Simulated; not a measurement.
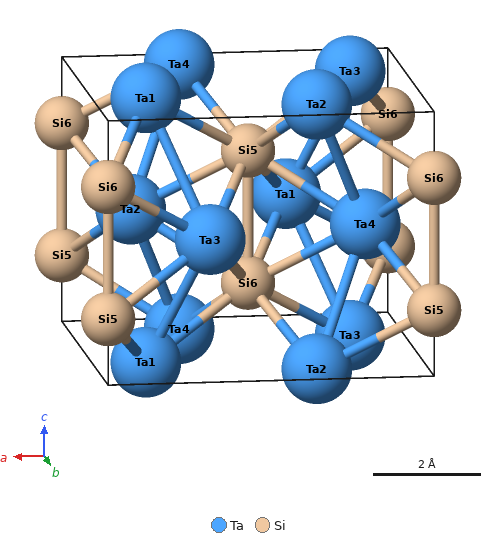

*The input geometry (ball-and-stick view of the cell 2 times as large as that of the calculation, set on its symmetry axes, seen at an oblique angle; atoms are numbered from 1 in the order of the input).*

Near neighbours in the crystal (not all of them lie inside the picture): Ta has 4 Si at 2.63 Å and 3 Ta at 2.85 to 2.94 Å; Si has 2 Si at 2.52 Å and 8 Ta at 2.63 Å.

# Single-point calculation, with input and output: Ta2Si

The run: single-point calculation of Ta2Si (6 atoms in the cell). Method and program: DFT, r2SCAN, plane waves, PAW, no spin polarisation.

The structure derives from a Materials Project entry. Some settings of this run were made unusual or wrong on purpose. Figures and captions count atoms from 1; the log counts them from 0 in places.

Input
```yaml
crystal:
  lattice:
    - [-3.0841136453, 3.0841136453, 2.5247022095]
    - [3.0841136453, -3.0841136453, 2.5247022095]
    - [3.0841136453, 3.0841136453, -2.5247022095]
  atoms:
    - { symbol: Ta, position: [0.6635845216, 0.8364154784, 0.5] }
    - { symbol: Ta, position: [0.8364154784, 0.3364154784, 0.1728309568] }
    - { symbol: Ta, position: [0.3364154784, 0.1635845216, 0.5] }
    - { symbol: Ta, position: [0.1635845216, 0.6635845216, 0.8271690432] }
    - { symbol: Si, position: [0.25, 0.25, 0.0] }
    - { symbol: Si, position: [0.75, 0.75, 0.0] }
basis:
  ecutwfc: 500
  ecutrho_ratio: 2
kpoints:
  mp_grid: { grid: [10, 10, 10] }
hamiltonian:
  xc: r2scan
scf:
  occupations: { method: gaussian, width: 0.1 }
  max_iter: 80
output:
  forces: true
  eigenvalues: true
  stress: true
```

Machine: 1 thread of Intel Xeon @ 2.50GHz (Skylake/Cascade Lake), 64 GiB of memory available, shared host.

Launched with:
```bash
dft run input.yaml --threads 1 --pin off --max-ram 2560MiB --backend cpu --events-out ev --progress --plain --runs-dir out
```

What the program printed
```
Warning: basis.ecutrho_ratio = 2 (ecutrho = 1000 eV) is below the records' recommended 2000 eV
settings of this run that can trade accuracy for cost: basis.ecutrho_ratio < 4. Do not mix this run's numbers with those of runs without the same settings; the input reference describes each key
Engine: dft, x86_64-unknown-linux-gnu
Pseudopotentials: kind: paw
Pseudopotential: Ta, paw, valence charge 13, recommended cutoff 500 eV (meta_gga), Ta.paw
Pseudopotential: Si, paw, valence charge 4, recommended cutoff 500 eV (meta_gga), Si.paw
Functional definition: r2SCAN
  parameter k0 = 0.174
  parameter k1 = 0.065
  parameter a1 = 4.9479
  exchange = r2scan_x(k0 = k0, k1 = k1, a1 = a1)
  correlation = r2scan_c
Crystal: 6 atoms, lattice volume = 96.057 Å³
Basis set: ecut = 500 eV, 2441 PW (Γ), exchange–correlation on 128×128×128 points (64 copies of the dense FFT grid, shifted against one another)
Bands: 36, of which v1, the nominal top of the filled ones, is band 30 counted from 1 (29 counted from 0)
Symmetry: 16 space group operations
Space group: I4/mcm (ITA 140), of the structure as read, at distance tolerance 4.6e-5 Å
k-points: 102 of 1000
Non-local potential: Ta, projectors of the file, l = 0: 3, l = 1: 2, l = 2: 2, l = 3: 1
Non-local potential: Si, projectors of the file, l = 0: 2, l = 1: 2, l = 2: 2
PAW form: soft (Blöchl's): semilocal exchange-correlation on the pseudo side does not see the compensation charge
PAW frozen core: Ta, regenerated for the run's functional (the file was generated under x = pbe(κ = 0.804, μ = 0.2195149727645171), c = pbe(β = 0.06672455060314922))
PAW frozen core: Si, regenerated for the run's functional (the file was generated under x = pbe(κ = 0.804, μ = 0.2195149727645171), c = pbe(β = 0.06672455060314922))
PAW one-centre angular grid: Ta, 590 points (default); XC on 160 Gauss nodes
PAW one-centre angular grid: Si, 302 points (default); XC on 160 Gauss nodes
Initial density: superposition of atomic densities (neutral atoms: chi_scale 0, normalization atom), corrected by the library's trained network
Initial wavefunctions: pseudopotential atomic-orbital guess
Functional: x = r2scan, c = r2scan; τ floored in thin density (d = 2e-4 eV/Å³)
SCF iter   1: F=—  HF=-41058.992647 eV  |F-HF|=—  |Δ(HF+E_count)|=         —  Δρ=5.83e-3  dr2=2.35e-2  dr2_τ=9.86e-2  ethr=1.77e-3  ⟨swp⟩=5.7  Hψ=15756  notcnv=0
preconditioner: auto → Kerker (q_TF=auto, 2.522 Å⁻¹)  [metal: Δε(μ)=0.006 eV  Ē_g=5.787 eV  σ=0.100 eV  W_gap=0.04  n_scr=18 (ndim 8)  ℏωp=20.0 eV  f_vac=0.000  D(μ)=3.00/eV (n_scr^D=16)]
SCF iter   2: F=—  HF=-41059.078726 eV  |F-HF|=—  |Δ(HF+E_count)|=   8.61e-2  Δρ=4.01e-3  dr2=9.70e-3  dr2_τ=5.23e-5  ethr=3.92e-5  ⟨swp⟩=2.0  Hψ=7000  notcnv=0
SCF iter   3: F=—  HF=-41059.081912 eV  |F-HF|=—  |Δ(HF+E_count)|=   3.19e-3  Δρ=4.64e-4  dr2=1.84e-4  dr2_τ=6.01e-5  ethr=1.62e-5  ⟨swp⟩=2.0  Hψ=5021  notcnv=0
SCF iter   4: F=—  HF=-41059.081914 eV  |F-HF|=—  |Δ(HF+E_count)|=   2.62e-6  Δρ=1.45e-4  dr2=1.38e-5  dr2_τ=8.03e-8  ethr=3.06e-7  ⟨swp⟩=2.3  Hψ=5772  notcnv=0
SCF iter   5: F=—  HF=-41059.081915 eV  |F-HF|=—  |Δ(HF+E_count)|=   2.89e-7  Δρ=2.04e-5  dr2=4.18e-7  dr2_τ=1.03e-7  ethr=2.29e-8  ⟨swp⟩=2.2  Hψ=5528  notcnv=0
SCF iter   6: F=-41059.081915 eV  HF=-41059.081915 eV  |F-HF|=9.23e-9  |Δ(HF+E_count)|=   9.14e-9  Δρ=8.22e-6  dr2=4.17e-8  dr2_τ=6.02e-9  ethr=1.67e-10  ⟨swp⟩=10.2  Hψ=16840  notcnv=0
SCF 1 converged in 6 iterations: F = -41059.081915 eV  dr2 = 4.17e-8
  greatest PAW one-centre occupation: 0.998 electrons in one spin orbital (limit 2), on the Ta atom at site 3 (counted from 0), in its partial waves of l = 0
```

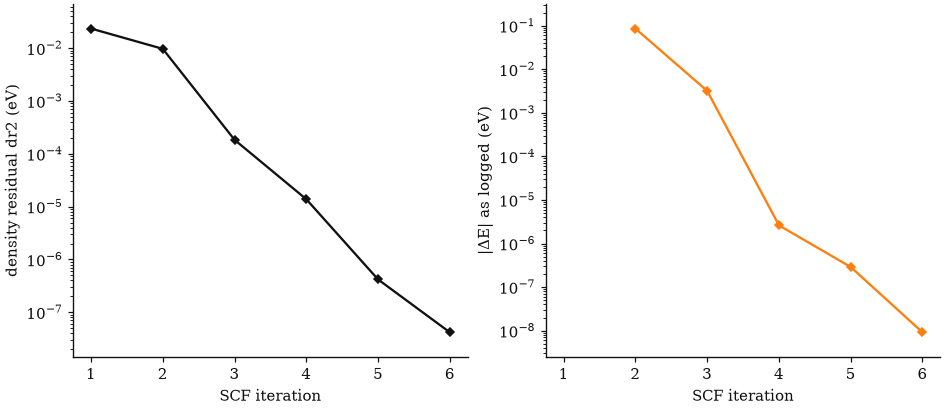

*Convergence of the self-consistent field: density residual dr2 and size of the energy change against the SCF iteration.*

The residual falls at every step.

```
SCF converged after 6 iterations
Free energy (F): -41059.081915 eV
Harris-Foulkes:  -41059.081915 eV  (|F-HF|=9.23e-9)
Internal energy: -41059.066962 eV  (E = F + TS)
E sigma→0 (E₀):  -41059.074439 eV
Entropy (-TS):   -0.014952 eV (-2.492 meV/atom)
Fermi energy:    17.548291 eV
--- Per-component energies (eV) ---
  E_band       = -470.387138
  E_kinetic    = 1557.205103
  E_local      = -2481.084968  (includes V_loc(G=0)·N_el)
  E_nonlocal   = 106.785775
  E_hartree    = 890.655143
  E_xc         = -926.437965
  E_vxc        = -995.532966  (∫ρ·V_xc dr)
  E_paw        = -34731.325984  (= ΣΔE_a)
  E_vpaw       = -487.699370  (= ΣTr[D̂ρ^β])
  E_aug_tail   = 0.005492  (compensation charges beyond the density's cutoff)
  E_vtau       = 48.626258  (kinetic-family band-sum trace: ∫τ·v_τ [+ j·A + Jᵃ·Aᵃ] dr)
  E_ewald      = -5471.691571
  E_core_change = -3.177987  (= ΣΔE_core)
  E_smearing   = -0.014952  (= −TS)
  E_closure    = 0.000000  (closes the sum)
  Σ components = -41059.081915   (vs F -41059.081915, Δ=0.00e0)
--- Forces (eV/Å), atoms counted from 1 ---
  atom   1  Ta     0.00258009    -0.00258009    -0.00000000
  atom   2  Ta     0.00258009     0.00258009     0.00000000
  atom   3  Ta    -0.00258009     0.00258009     0.00000000
  atom   4  Ta    -0.00258009    -0.00258009     0.00000000
  atom   5  Si    -0.00000000     0.00000000     0.00000000
  atom   6  Si    -0.00000000     0.00000000     0.00000000
  max |Σ_I F_I| component: 6.94e-17 eV/Å
--- Stress (GPa, compression-positive) ---
        0.009985      -0.000000      -0.000000
       -0.000000       0.009985      -0.000000
        0.000000      -0.000000      -0.034416
  P = ⅓ Tr σ = -0.0048 GPa (-0.048 kbar)
--- Band table (eV; the first three rows and the last of 102) ---
  k-point 0: bands = ["-52.1330", "-52.0904", "-52.0445", "-52.0445", "-18.1938", "-18.1938", "-18.1934", "-18.1430", "-18.1430", "-18.1027", "-18.0921", "-17.9731", "-17.8455", "-17.5891", "-17.5741", "-17.5741", "4.8322", "9.7582", "12.1931", "12.4953", "12.9848", "12.9848", "14.7950", "14.7950", "14.8339", "14.8339", "14.8784", "15.3495", "17.7677", "17.8144", "18.5527", "19.0133", "19.0133", "19.2428", "19.2428", "19.3657"]
  k-point 1: bands = ["-52.1315", "-52.0903", "-52.0461", "-52.0445", "-18.2223", "-18.1943", "-18.1677", "-18.1541", "-18.1433", "-18.0868", "-18.0843", "-17.9796", "-17.8311", "-17.5920", "-17.5892", "-17.5748", "4.9197", "9.8143", "11.9813", "12.0147", "13.2027", "13.4018", "14.6342", "14.7067", "14.8081", "14.8417", "14.9363", "15.3677", "17.5260", "17.8555", "18.4377", "18.6057", "18.8648", "19.3831", "19.7217", "19.7818"]
  k-point 2: bands = ["-52.1272", "-52.0900", "-52.0506", "-52.0445", "-18.2363", "-18.1918", "-18.1795", "-18.1556", "-18.1439", "-18.0683", "-18.0503", "-17.9957", "-17.7956", "-17.6289", "-17.6012", "-17.5766", "5.1665", "9.9719", "11.3365", "11.6391", "13.5400", "13.5980", "14.4571", "14.7075", "14.8331", "14.8801", "15.0636", "15.1542", "17.3419", "17.9578", "18.1491", "18.2246", "18.4787", "19.8048", "20.2706", "20.5706"]
  k-point 101: bands = ["-52.0840", "-52.0840", "-52.0732", "-52.0712", "-18.3661", "-18.3140", "-18.1847", "-18.0961", "-18.0961", "-18.0126", "-17.9338", "-17.8693", "-17.7138", "-17.7138", "-17.6695", "-17.6695", "6.9758", "9.9340", "10.8201", "10.8201", "11.4891", "13.7253", "13.7253", "14.0277", "15.1691", "16.0145", "16.4371", "16.4449", "16.4645", "16.4645", "17.3347", "17.8997", "18.3453", "18.3453", "20.4864", "21.1629"]
settings of this run that can trade accuracy for cost: basis.ecutrho_ratio < 4. Do not mix this run's numbers with those of runs without the same settings; the input reference describes each key
```

What the run reported

| quantity | value |
| --- | --- |
| outcome | converged |
| space group (tolerance 0.01 Å) | I4/mcm (140) |
| electrons treated | 60 |
| free energy | −41059.0819 eV |
| Fermi energy | 17.548 eV |
| gap on the k-point mesh | none (metallic) |
| pressure | 0.00 GPa |
| largest force (length of the vector) | 0.004 eV/Å |
| wall time | 48 s |
| peak memory | 0.77 GiB |

This input holds a deliberate fault: a density cutoff below the usual four times the waves' (`basis.ecutrho_ratio`). It hardly changed the energy here: the run converged to that of the sound run within 1 meV per atom. The program warns: the cutoff is below the recommended one.
